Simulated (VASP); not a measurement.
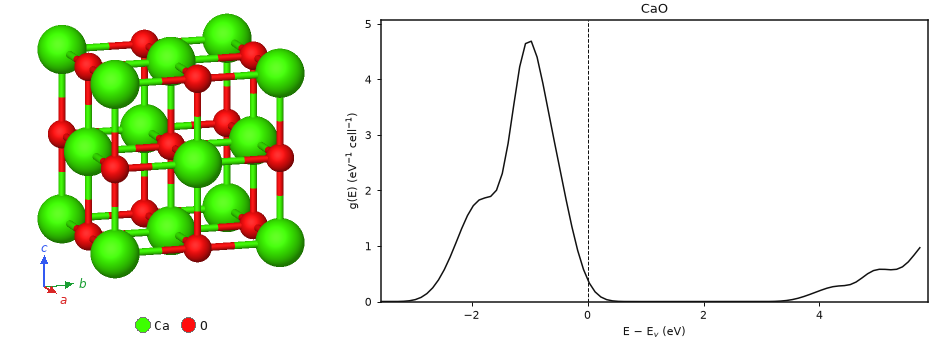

Density of states, beside the structure. Energies are counted from the top of the valence band. The DOS curve is built from the levels of the k mesh with Gaussians 0.55 eV wide, which also blur the band edges; ripples of that width can come from the mesh.

System: rocksalt CaO, space group Fm-3m, 2 atoms in the primitive cell; cubic a = 4.775 Å.

Method: PBE, VASP PAW PBE potentials, release 64 (Ca_sv, O), no spin polarisation, no spin-orbit coupling, 10×10×10 k mesh, 520 eV cutoff, Gaussian smearing of 0.03 eV (VASP 6.6.1).

Metal or insulator, going by the density of states?

There is a gap; over the k points computed it is 3.63 eV (indirect; the smallest direct gap on the k mesh is 4.00 eV).

Where is the tallest peak of the filled states in the window?

Within the window shown, the tallest peak of the filled states lies 1.0 eV under the valence-band top, at about 4.7 states per eV and cell.

LDA, GGA and most meta-GGA functionals understate gaps. The cell is at 5 GPa in this functional. The cell was derived from a database entry in an earlier step, so it needn't be the measured one.

The PBE band structure behind this (2 atoms in its input) took 38 s (wall time) on one MPI rank of Intel Xeon 6975P-C (Granite Rapids). Launch command: `mpirun -np 1 vasp_std > vasp.out`. The host was shared, so the time is rough.
